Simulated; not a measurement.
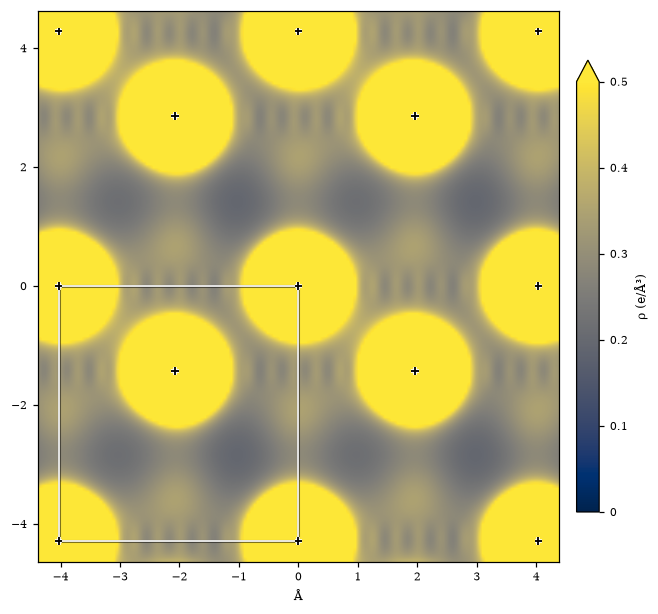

The valence electron density on a plane through atoms (crosses mark nuclei in the plane).

Level of theory: DFT r2SCAN, scalar-relativistic, plane waves, PAW.

Candidates:
A. TiSi2, a = 3.53 Å, b = 13.51 Å, c = 3.56 Å, α = 90.00°, β = 90.00°, γ = 90.00°. Space group Cmcm; a structure from a database of computed crystals, not necessarily the ambient phase; computed without spin polarisation.
B. Co, a = 2.47 Å, b = 2.47 Å, c = 4.03 Å, α = 90.00°, β = 90.00°, γ = 120.00°. Space group P-3m1; a structure from a database of computed crystals, not necessarily the ambient phase; spin-polarised.
C. YSi2Ir2, a = 4.06 Å, b = 4.06 Å, c = 9.93 Å, α = 90.00°, β = 90.00°, γ = 90.00°. Space group I4/mmm; computed without spin polarisation.

> Which candidate gave the map?

Candidate B: Co on the (110) plane of the conventional cell, which holds Co. Co–Co (2.43 Å): the density is about 0.38 e/Å³ at the midpoint. Co–Co (2.52 Å): ρ is about 0.32 e/Å³ halfway.

Cost: 3 timed runs behind this (r2SCAN cell relaxation; inputs of 2 to 6 atoms) needed 1.8 to 3.9 min of wall time each, on 1 to 2 threads of Arm Neoverse V2. The hosts were shared with other jobs. The program was a development build.
